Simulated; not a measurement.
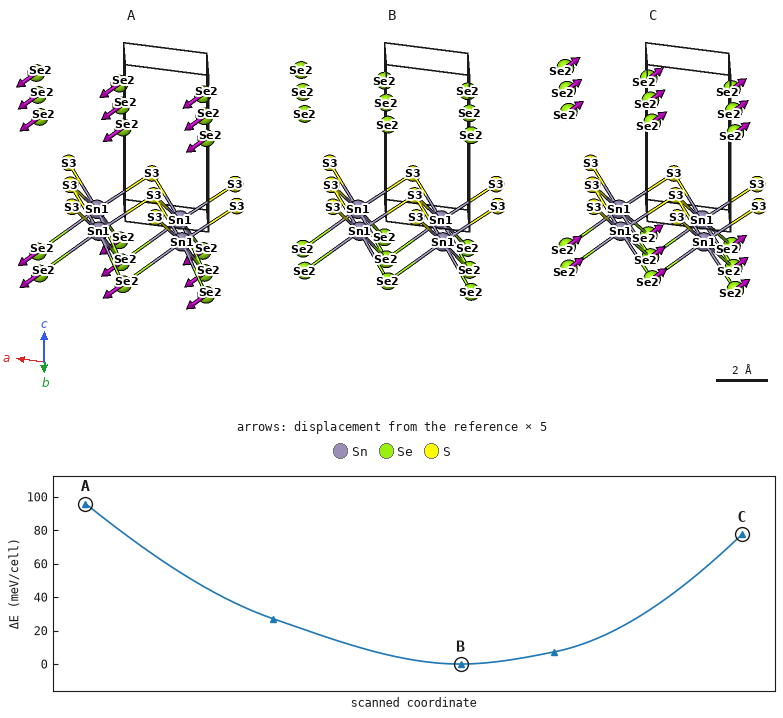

A scan of a crystal of SnSeS (P3m1) along one coordinate. Style: ball-and-stick. Shown: the cell of the calculation, repeated 2 × 2 × 1 with one cell outlined, from a free direction. Purple arrows: displacements from the reference.

The calculation used DFT r2SCAN, scalar-relativistic, plane waves, PAW. Set-up: plane-wave cutoff 500 eV; k-point mesh 9 × 9 × 4; occupations gaussian; smearing width 0.05 eV; no spin polarisation. Energies (free energies at the smearing named) are counted from the cell as listed in its source, which wasn't relaxed.

### What is being scanned?

The whole Se sublattice is shifted rigidly, towards the nearest copy of atom 1 (Sn) at 2.691 Å, all else fixed. In the frames the displacement is −0.20 Å (A), 0.00 Å (B), 0.15 Å (C). The lowest computed point lies at the displacement 0.00 Å (0.0 meV/cell). The end points stand at 96.0 meV/cell (−0.20 Å) and 77.5 meV/cell (0.15 Å). The curvature at zero is about 6 eV/Å² per cell. The distortion takes the space group from P3m1 to Cm.

Run times: 5 of the runs behind this (r2SCAN single point; inputs of 3 atoms) needed 12 to 28 s of wall time each (median 27 s), on one thread (processor not recorded). Launch command: `dft run input.yaml --threads 1 --pin off --max-ram 1228MiB --backend cpu --events-out ev --progress --plain --runs-dir out`. The program was a development build.
